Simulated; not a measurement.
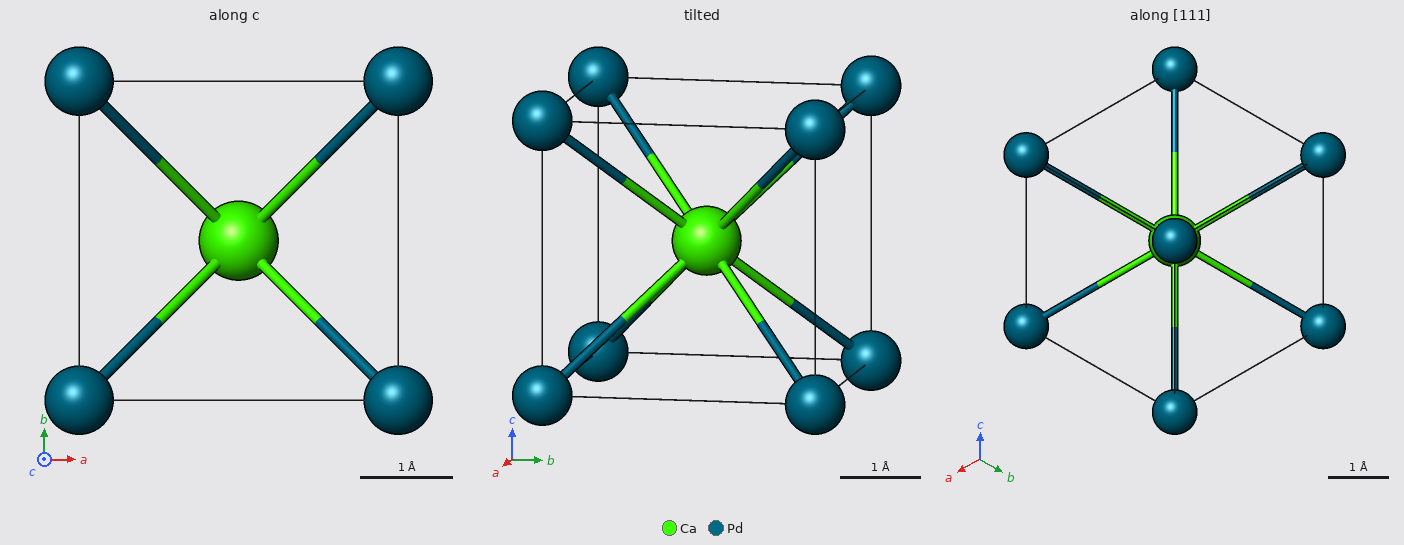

The image is a ball-and-stick drawing of a crystal, viewed along the c axis, slightly off an axis and along [111]. The wireframe shows the conventional unit cell.

Contacts drawn as bonds: Ca–Pd up to 3.40 Å (cut-off distances).

The composition is CaPd.

> Which textbook structure type do you recognise?

Caesium chloride (CsCl, B2) type.

> What is Ca bonded to?

Eight Pd in a cubic arrangement at about 3.0 Å.

> How do the bonded atoms link up through the crystal?

The bonds build a three-dimensional framework.

The model was built from a structure listed in the Materials Project. Earlier steps of the study may have refined or changed the cell and positions. It was run through an electronic-structure code as a DFT input.

Run time: the LDA single point behind this (2 atoms in its input) took 0.36 s (wall time) on one thread (processor not recorded). The program was a development build.
